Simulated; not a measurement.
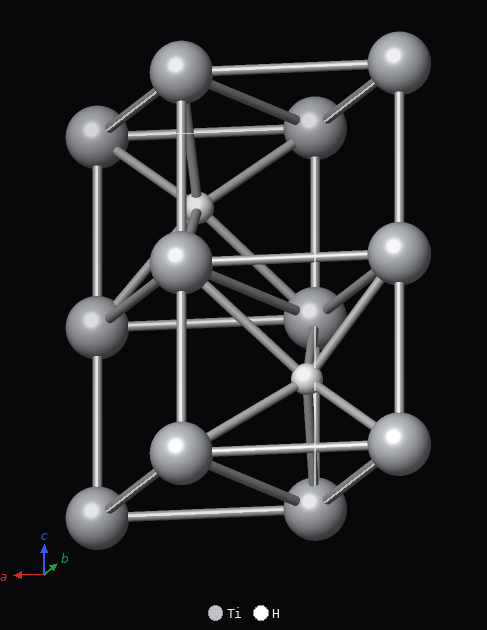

Ball-and-stick drawing of the structure, looking from a general direction. The outline marks the simulation cell.

Full input:
```yaml
crystal:
  lattice:
    - [2.8775815179, 0.0, 0.0]
    - [-1.4387907589, 2.4920586959, 0.0]
    - [0.0, 0.0, 5.263294]
  atoms:
    - { symbol: Ti, position: [0.0, 0.0, 0.0] }
    - { symbol: Ti, position: [0.0, 0.0, 0.5] }
    - { symbol: H, position: [0.66666667, 0.33333333, 0.75] }
    - { symbol: H, position: [0.299742022, 0.6791342736, 0.2325850504] }
basis:
  ecutwfc: 420
kpoints:
  mp_grid: { grid: [15, 15, 8] }
hamiltonian:
  xc: pbe
scf:
  occupations: { method: gaussian, width: 0.1 }
output:
  forces: true
  stress: true
  eigenvalues: true
```
Run as:
```sh
dft run input.yaml --threads 1 --pin off --max-ram 1331MiB --backend cpu --events-out ev --progress --plain --runs-dir out
```

Theory: DFT PBE, scalar-relativistic, plane waves, PAW. Numerical settings: a 420 eV plane-wave basis, a 15×15×8 k-point grid, Gaussian smearing of 0.1 eV, no spin polarisation.

Classify it as metallic or gapped, with the value.

No gap: in this calculation bands cross the Fermi level.

How far is the cell from zero pressure?

The computed pressure is 0.1 GPa, close to zero. The stress isn't hydrostatic: its largest component is 0.8 GPa in size.

Its origin is a structure listed in the Materials Project. The cell was then strained or its atoms displaced on purpose. A calculation with the program used it as input.

Run time: the PBE single point behind this (4 atoms in its input) took 78 s (wall time) on one thread (processor not recorded). The program was a development build.
